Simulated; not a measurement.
ZnSe: geometry relaxation (part 1 of 2)

System: ZnSe (F-43m, 2 atoms in the cell).
Method: DFT PBE, scalar-relativistic, plane waves, PAW, no spin polarisation.

The structure derives from a Materials Project entry.

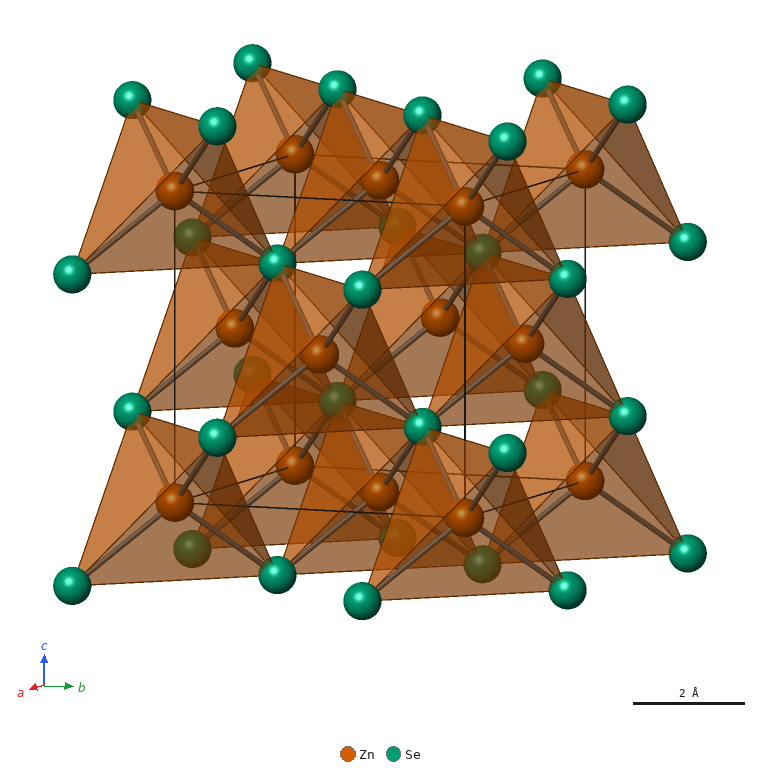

**Figure 1.** The input geometry (polyhedral view of the cell 4 times as large as that of the calculation, set on its symmetry axes, seen slightly off an axis; polyhedra are completed across the faces of the cell).

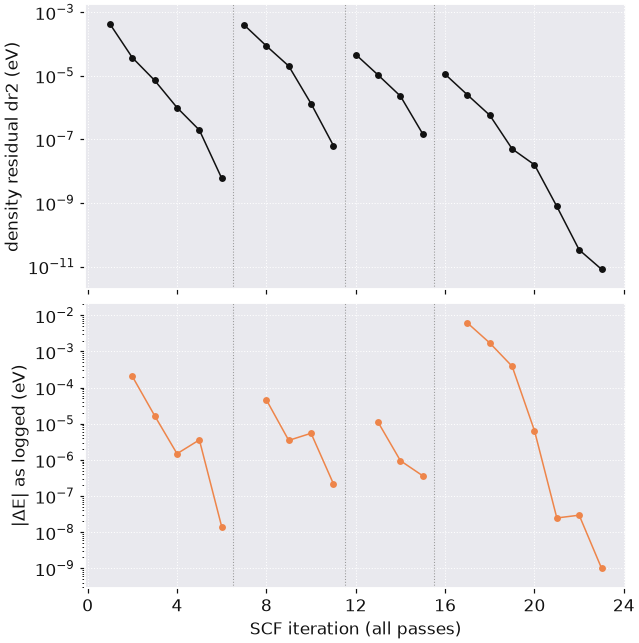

**Figure 2.** Convergence of the self-consistent field: density residual dr2 and size of the energy change against the SCF iteration. The dotted lines part the SCF passes of the relaxation: geometry steps, rejected trials and re-solves on a re-selected basis. The passes take 6, 5, 4 and 8 iterations.

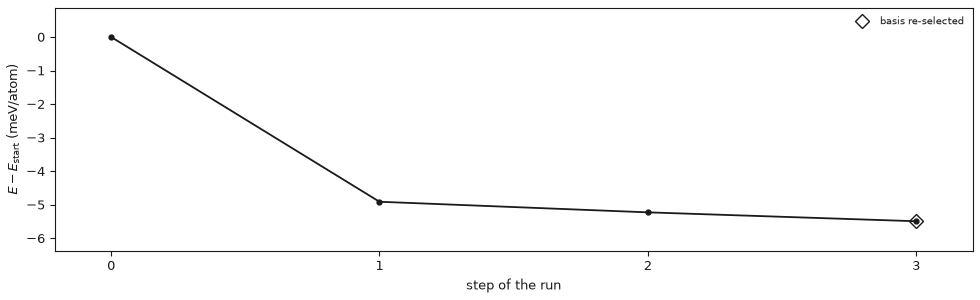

**Figure 3.** Progress of the relaxation, step by step (the first geometry is step 0 here and step 1 in the log).

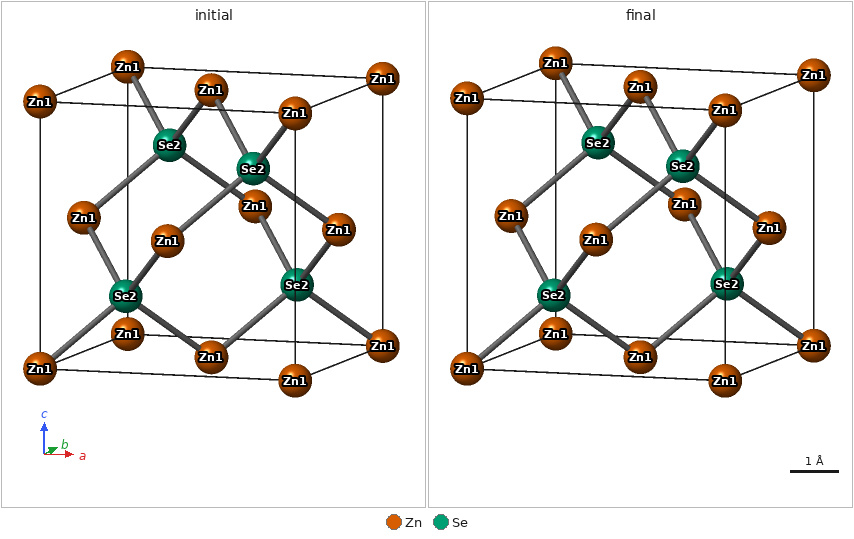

**Figure 4.** Before (left) and after (right) the relaxation, at one scale (ball-and-stick view of the cell 4 times as large as that of the calculation, set on its symmetry axes, seen slightly off an axis). The atoms keep their places relative to the cell (all moves are under 0.005 Å). Cell: a = b = c 5.665 → 5.732 Å (+1.2 %). Volume +3.6 %. Among the contacts that change: Zn1–Se2 2.453 → 2.482 Å. The space group stays F-43m (No. 216). The energy falls by 5.2 meV per atom in 2 geometry steps. All forces vanish by symmetry, so only the cell relaxes. Pressure: 2.20 GPa at the start and 0.03 GPa at the end. A last SCF at the same geometry on a re-selected plane-wave basis shifts the energy by −0.3 meV per atom. (Atoms are counted from 1 in the order of the input.)

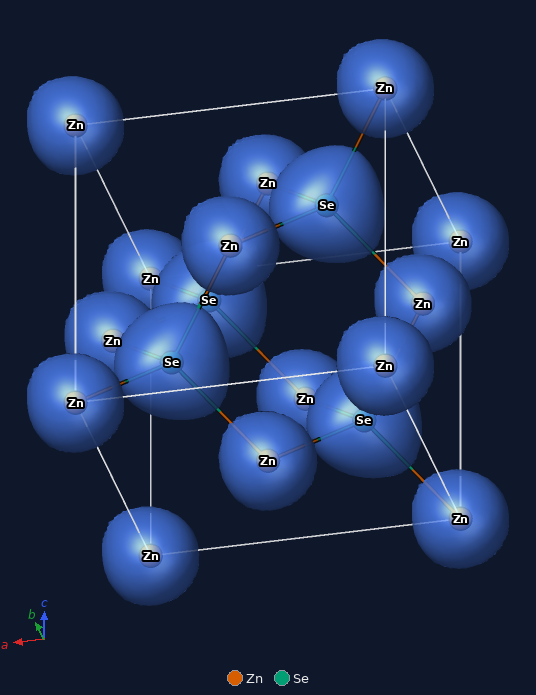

**Figure 5.** Isosurface of the valence pseudo-density at 0.5 e/Å³ (blue), seen at an oblique angle. Sticks mark near contacts. The outline is the cell set on symmetry axes. At this value the density breaks into separate islands; it holds about 80 % of the electrons treated as valence. It is pinched off along the Zn–Se (2.48 Å) contacts. On the grid the lowest density along these lines, outside the cores, is 0.41 e/Å³ (Zn–Se, 2.48 Å). The plotted fields are those of the smooth pseudo-waves, so they aren't physical inside the PAW spheres.

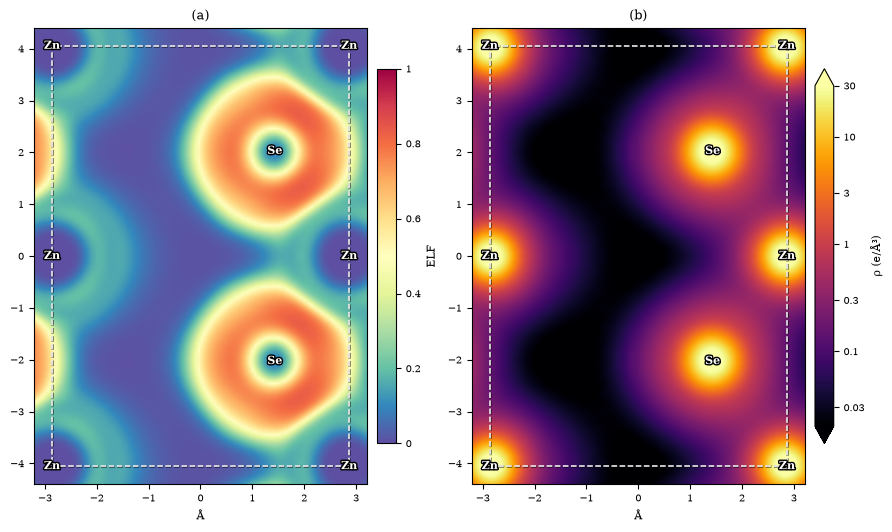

**Figure 6.** (a) ELF; (b) valence charge density (pseudo) on the (101) plane of the conventional cell. Atoms in the plane: Zn and Se. Zn–Se (2.48 Å): ρ at the midpoint is about 0.44 e/Å³; the ELF is about 0.60 at the midpoint. Away from the nuclei the density in this plane falls to 0.01 e/Å³ at its lowest.

The input that produced these results follows, with the program's output.

**The input**
```yaml
crystal:
  lattice:
    - [0.0, 2.8324425407, 2.8324425407]
    - [2.8324425407, 0.0, 2.8324425407]
    - [2.8324425407, 2.8324425407, 0.0]
  atoms:
    - { symbol: Zn, position: [0.0, 0.0, 0.0] }
    - { symbol: Se, position: [0.75, 0.75, 0.75] }
basis:
  ecutwfc: 420
kpoints:
  mp_grid: { grid: [8, 8, 8] }
hamiltonian:
  xc: pbe
scf:
  occupations: { method: gaussian, width: 0.02 }
output:
  forces: true
  stress: true
  eigenvalues: true
  write_density: true
  write_potential: true
  elf: true
  volumetric_format: npy
relax:
  adjacent_minimum: "off"
  f_tol: 0.005
  max_steps: 80
  cell: { stress_tol: 0.05 }
```

Run as:
```bash
dft run input.yaml --threads 8 --pin off --max-ram 16384MiB --backend cpu --events-out ev --progress --plain --runs-dir out
```

**Output**
```
Engine: dft, aarch64-unknown-linux-gnu
Pseudopotentials: kind: paw
Pseudopotential: Zn, paw, valence charge 12, recommended cutoff 420 eV (normal), Zn.paw
Pseudopotential: Se, paw, valence charge 16, recommended cutoff 420 eV (normal), Se.paw
Functional definition: PBE
  parameter kappa = 0.804
  parameter beta = 0.06672455060314922
  exchange = pbe_x(kappa = kappa, mu = beta*pi^2/3)
  correlation = pbe_c(beta = beta)
Crystal: 2 atoms, lattice volume = 45.448 Å³
Basis set: ecut = 420 eV, 893 PW (Γ), exchange–correlation on 54×54×54 points (8 copies of the dense FFT grid, shifted against one another)
Bands: 18, of which v1, the nominal top of the filled ones, is band 14 counted from 1 (13 counted from 0)
Symmetry: 24 space group operations
Space group: F-43m (ITA 216), of the structure as read, at distance tolerance 3.6e-5 Å
k-points: 29 of 512 (time reversal used)
Non-local potential: Zn, projectors of the file, l = 0: 2, l = 1: 2, l = 2: 3, l = 3: 1
Non-local potential: Se, projectors of the file, l = 0: 2, l = 1: 2, l = 2: 3, l = 3: 1
PAW form: soft (Blöchl's): semilocal exchange-correlation on the pseudo side does not see the compensation charge
PAW one-centre angular grid: Zn, 590 points (default); XC on 64 Gauss nodes
PAW one-centre angular grid: Se, 590 points (default); XC on 64 Gauss nodes
Initial density: superposition of atomic densities (neutral atoms: chi_scale 0, normalization atom), corrected by the library's trained network
Initial wavefunctions: pseudopotential atomic-orbital guess
Functional: x = pbe(κ = 0.804, μ = 0.2195149727645171), c = pbe(β = 0.06672455060314922)
SCF iter   1: F=—  HF=-8789.525557 eV  |F-HF|=—  |Δ(HF+E_count)|=         —  Δρ=7.89e-4  dr2=4.19e-4  ethr=1.77e-3  ⟨swp⟩=6.0  Hψ=2677  notcnv=0
preconditioner: auto → none  [insulator: Δε(μ)=1.286 eV  Ē_g=11.926 eV  σ=0.020 eV  W_gap=1.00  n_scr=14 (ndim 8)  ℏωp=23.4 eV  f_vac=0.121  D(μ)=0.00/eV (n_scr^D=0)  ε∞_Penn≈4.8]
SCF iter   2: F=—  HF=-8789.525353 eV  |F-HF|=—  |Δ(HF+E_count)|=   2.04e-4  Δρ=3.93e-4  dr2=3.69e-5  ethr=1.50e-6  ⟨swp⟩=2.1  Hψ=1257  notcnv=0
SCF iter   3: F=—  HF=-8789.525370 eV  |F-HF|=—  |Δ(HF+E_count)|=   1.66e-5  Δρ=1.69e-4  dr2=7.09e-6  ethr=1.32e-7  ⟨swp⟩=2.0  Hψ=826  notcnv=0
SCF iter   4: F=—  HF=-8789.525371 eV  |F-HF|=—  |Δ(HF+E_count)|=   1.48e-6  Δρ=7.65e-5  dr2=9.93e-7  ethr=2.53e-8  ⟨swp⟩=2.0  Hψ=754  notcnv=0
SCF iter   5: F=—  HF=-8789.525375 eV  |F-HF|=—  |Δ(HF+E_count)|=   3.57e-6  Δρ=1.67e-5  dr2=1.95e-7  ethr=3.55e-9  ⟨swp⟩=2.0  Hψ=928  notcnv=0
SCF iter   6: F=-8789.525375 eV  HF=-8789.525375 eV  |F-HF|=6.55e-9  |Δ(HF+E_count)|=   1.41e-8  Δρ=3.95e-6  dr2=5.96e-9  ethr=3.57e-10  ⟨swp⟩=9.0  Hψ=4153  notcnv=0
SCF 1 converged in 6 iterations: F = -8789.525375 eV  dr2 = 5.96e-9
  greatest PAW one-centre occupation: 1.000 electrons in one spin orbital (limit 2), on the Se atom at site 1 (counted from 0), in its partial waves of l = 2
relax step   1: F+E_penalty+E_count = -8789.52537487 eV  Δ(F+E_penalty+E_count) = +0.000e0 eV  max|allowed force component| = 1.180e-16 eV/Å  Δτ_max = 0.0000 Å  P = +2.199 GPa  Ω = 45.448 Å³  (6 SCF iters, dr2 threshold 1.00e-7 eV, accepted)
Crystal: 2 atoms, lattice volume = 46.654 Å³
Basis set: ecut = 420 eV, 941 PW (Γ), exchange–correlation on 54×54×54 points (8 copies of the dense FFT grid, shifted against one another)
Initial density: handed on by an earlier stage of this run
Initial wavefunctions: those handed on with the density
iter 1 solved again at ethr=1.36e-6 eV; its pass at ethr=3.10e-3 eV (dr2=3.80e-4 eV) is discarded
```

Timing: the PBE cell relaxation behind this (2 atoms in its input) took 1.9 s of wall time on 8 threads of Arm Neoverse V2, with a peak memory of 0.41 GiB. The host was shared, so the time is rough. The program was a development build.
